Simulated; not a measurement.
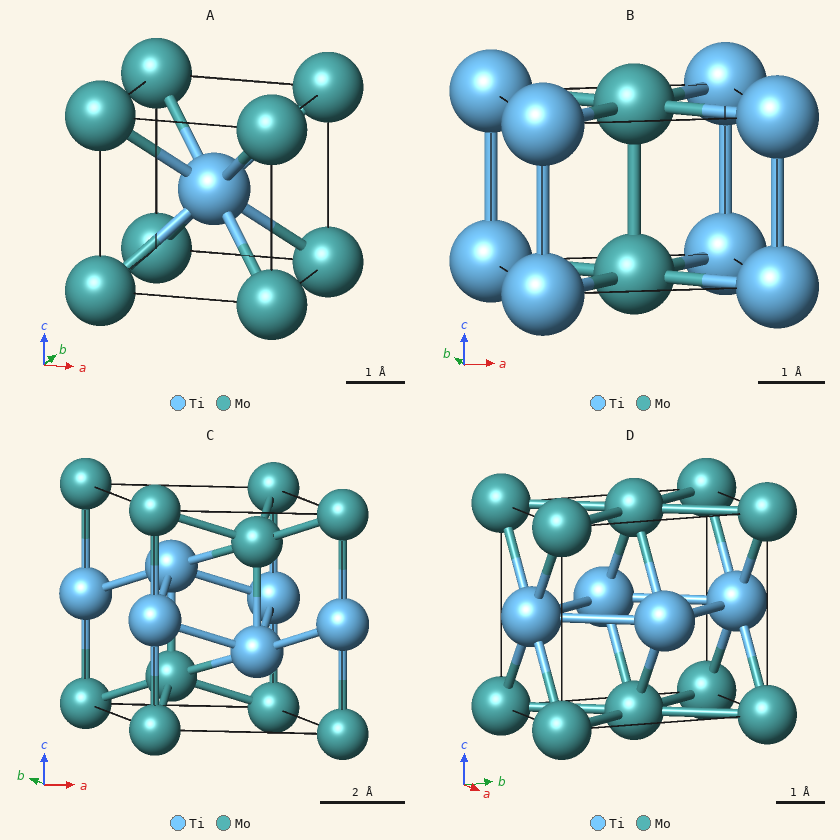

Four structures of TiMo, each relaxed to rest (conventional cells in solid outline, small ones repeated, each panel with its own scale). Method: DFT PBE, scalar-relativistic, plane waves, PAW, without spin polarisation.

Give the type and space group of each panel.

A: caesium chloride (CsCl, B2) type, Pm-3m; B: 2 atoms a cell on a primitive tetragonal lattice, P4/mmm; C: 6 atoms a cell on a primitive hexagonal lattice, P-3m1; D: 4 atoms a cell on a base-centred orthorhombic lattice, Cmmm.

Rank them by energy, lowest first.

D, then C (+8 meV/atom), A (+48 meV/atom) and B (+928 meV/atom), energies at zero smearing.

Collect the results in a table.

| panel | structure | E − E(lowest) (meV/atom) | volume (Å³/atom) | gap (eV) |
| --- | --- | --- | --- | --- |
| D | Cmmm | 0 | 16.0 | metal |
| C | P-3m1 | 8 | 16.0 | metal |
| A | Pm-3m | 48 | 15.9 | metal |
| B | P4/mmm | 928 | 17.6 | metal |

Some of these may be structure types tried for this composition rather than known phases, and the most stable form need not be among them. Gaps are taken on the k-mesh, the band path or extra points of each run.

Wall time of the runs: PBE single point (2 atoms), 26 s on one thread; PBE cell relaxation (3 runs, 2 to 6 atoms), 18 to 96 s each on 1 to 2 threads. They ran on various Intel Xeon processors. Each time covers all that its run computed. The hosts were shared, so the times are rough. The program was a development build.
